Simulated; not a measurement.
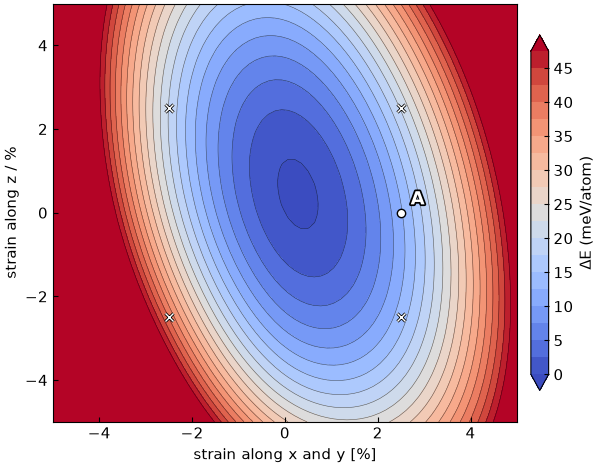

Li2ZrN2 (P-3m1, No. 164; 5 atoms in the cell). The cell is strained homogeneously, by one strain along x and y and another along z, with fractional coordinates fixed (x along [1 0 0], z along [0 0 1] of the conventional cell). Coordinates scanned: (1) strain along x and y; (2) strain along z. Grid: 5 × 5 points. At 4 points there is no value. Energies: meV/atom, counted from the lowest grid point. The reference cell is the one listed in the database, not relaxed at this level. Theory: DFT PBE, scalar-relativistic, plane waves, PAW. Settings: cutoff 420 eV, k-mesh 9×9×6 in the order of the run's cell vectors, gaussian smearing 0.05 eV, no spin polarisation.

The picture shows filled contours, crosses at grid points without a value, one colour for all values above the top of the scale, the point A. Between grid points the surface is interpolated.

### Which way does the force act at A, and how strong is it?

A, at strain along x and y = 2.5 %, strain along z = 0.0 %, is not a stationary point. The computed force is 11 meV/atom for each 1 % towards smaller values of strain along x and y and 1.4 meV/atom for each 1 % towards smaller values of strain along z.
